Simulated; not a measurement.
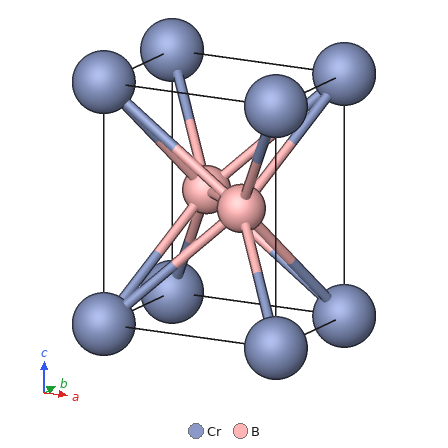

System: CrB₂, space group P6/mmm (No. 191). The picture shows the conventional cell.

The given structure:
```yaml
crystal:
  lattice:
    - [2.95900, 0.00000, 0.00000]
    - [-1.47950, 2.56250, 0.00000]
    - [0.00000, 0.00000, 2.91590]
  atoms:
    - { symbol: Cr, position: [0.00000, 0.00000, 0.00000] }
    - { symbol: B, position: [0.33333, 0.66667, 0.50000] }
    - { symbol: B, position: [0.66667, 0.33333, 0.50000] }
```

Calculation: elements put in turn on all sites of one element of the given relaxed cell, each crystal relaxed again keeping its symmetry; energy over elements is per atom, over the elements' standard states; plane waves with PAW datasets, Γ-centred k mesh; energies extrapolated to zero smearing. Level: PBEsol.

- wave cutoff: 420 eV

Crystals with magnetic elements were run with spin.

Predict the formation energies of the crystals made by putting other elements on the sites of Cr. The cases: W; Y; Sc; Mn.

The lowest is Sc, at −0.8941 eV/atom; the next, Y, is 0.2657 eV/atom higher. In rising order: Sc (−0.8941), Y (−0.6284), Mn (−0.3009), W (−0.1332), in eV/atom. The volume per atom, in Å³, is 8.7 for W, 11.8 for Y, 9.8 for Sc and 7.3 for Mn.

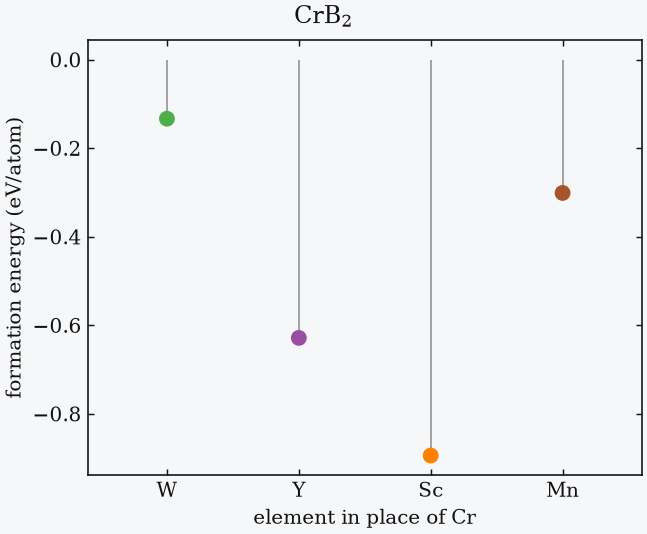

Run times: 5 timed runs behind this (PBEsol cell relaxation; inputs of 3 atoms) took 19 s to 3.2 min of wall time each (median 70 s), on one thread of Arm Neoverse V1 or Intel Xeon at 2.5 GHz (Skylake/Cascade Lake). Launch command: `dft run input.yaml --threads 1 --pin off --max-ram 2560MiB --backend cpu --events-out ev --progress --plain --runs-dir out`. The hosts were shared with other jobs. The program was a development build.
